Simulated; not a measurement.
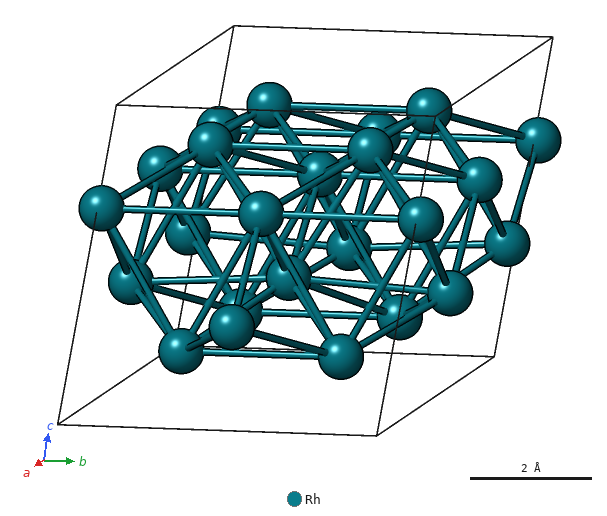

Crystal structure, ball-and-stick style, seen slightly off an axis. The edges of the conventional unit cell are marked. Some atoms of the next cells are drawn as well.

The cell is given by a = 8.770 Å, b = 5.450 Å, c = 6.442 Å, α = 90.00°, β = 132.90°, γ = 90.00°.

The composition is Rh.

Question: Give the crystal system and centring.

Answer: Base-centred monoclinic.

Question: Space group?

Answer: Cm (No. 8).

Origin of the cell: a structure listed in the Materials Project. The cell was then strained or its atoms displaced on purpose. It was set up as input for a calculation with the program.

Time and hardware: the PBE single point behind this lasted 9.9 s of wall time on one thread of Intel Xeon Gold 6455B (Sapphire Rapids). Shared host; development build.
